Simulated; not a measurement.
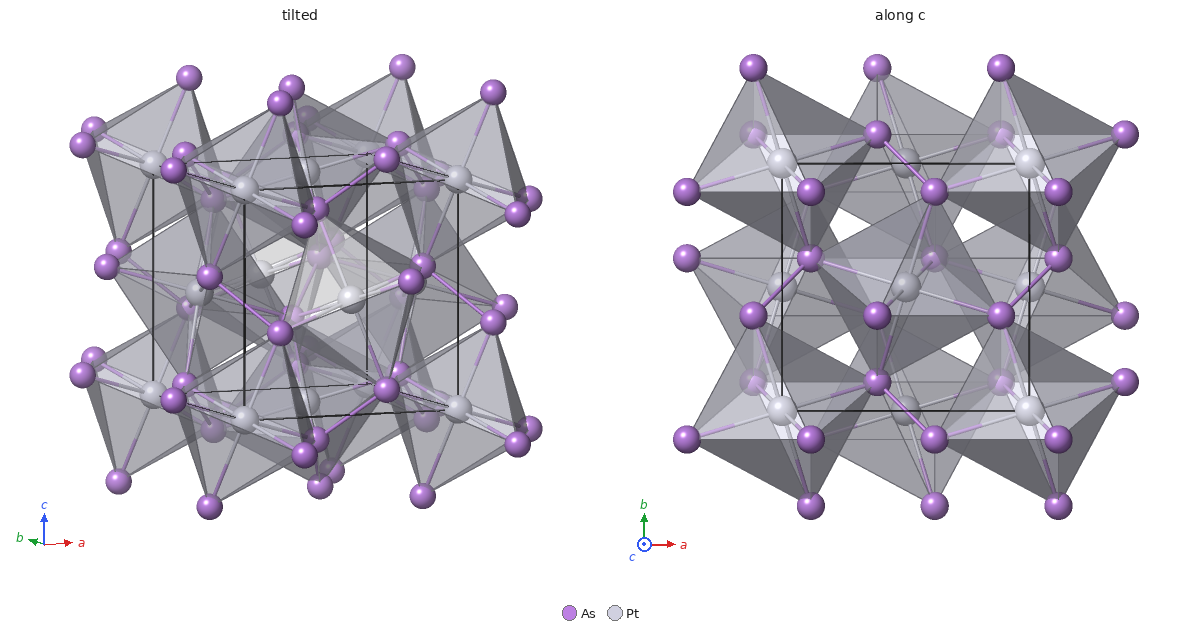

Shown here is a polyhedral view of the crystal, taken slightly off an axis and along the c axis. Lines trace the edges of the conventional unit cell. Some atoms of the next cells are drawn as well.

As2Pt, pyrite, space group Pa-3 (No. 205), a = 6.009 Å, b = 6.009 Å, c = 6.009 Å, α = 90.00°, β = 90.00°, γ = 90.00°. The structure was taken from a structure as deposited in the Crystallography Open Database. Earlier steps of the study may have refined or changed the cell and positions. The program was used for an electronic-structure calculation on it.

This one geometry was computed with an electronic-structure code (DFT, plane waves, PAW) at six levels of theory: r2SCAN0, PBE0, LDA, PBE with spin-orbit coupling, r2SCAN and HSE06. It was relaxed beforehand with r2SCAN.

Which level gives the highest pressure at this volume, and what does that say about its equilibrium volume?

Answer. Highest: PBE with spin-orbit coupling (3.4 GPa), which points to the largest equilibrium volume. Lowest, with the smallest volume: LDA (-5.0 GPa). Levels within 0.5 GPa of each other can't be told apart.

How does the band gap change with the level of theory?

Answer. LDA: a gap of 0.09 eV, indirect; PBE with spin-orbit coupling: a gap of 0.18 eV, indirect; r2SCAN: a gap of 0.36 eV, indirect; HSE06: a gap of 0.61 eV, indirect; PBE0: a gap of 1.13 eV, indirect; r2SCAN0: a gap of 1.24 eV, indirect.

Collect the results in a table.

Answer.
| level | cutoff (eV) | k-mesh of the run's cell | gap (eV) | pressure (GPa) |
| --- | --- | --- | --- | --- |
| r2SCAN0 | 500 | 4×4×4 | 1.24 | -4.5 |
| PBE0 | 420 | 4×4×4 | 1.13 | -2.4 |
| LDA | 420 | 4×4×4 | 0.09 | -5.0 |
| PBE with spin-orbit coupling | 420 | 4×4×4 | 0.18 | 3.4 |
| r2SCAN | 500 | 4×4×4 | 0.36 | 0.0 |
| HSE06 | 420 | 4×4×4 | 0.61 | -2.3 |

Gaps are taken on the k-mesh, the band path or extra points of each run.

Time and hardware: 6 timed runs behind this (inputs of 12 atoms) took 5.4 s to 7.4 min of wall time each (median 3.1 min), on 4 threads of Arm Neoverse V2. Of these: LDA single point, 5.4 s; r2SCAN single point, 9.2 s; PBE0 single point, 5.1 min; HSE06 single point, 5.2 min; r2SCAN0 single point, 7.4 min. Launch command: `dft run input.yaml --threads 4 --pin off --max-ram 7372MiB --backend cpu --events-out ev --progress --plain --runs-dir out`. The times give a sense of scale, and aren't a controlled comparison. The hosts were shared, so the times are rough. The program was a development build.
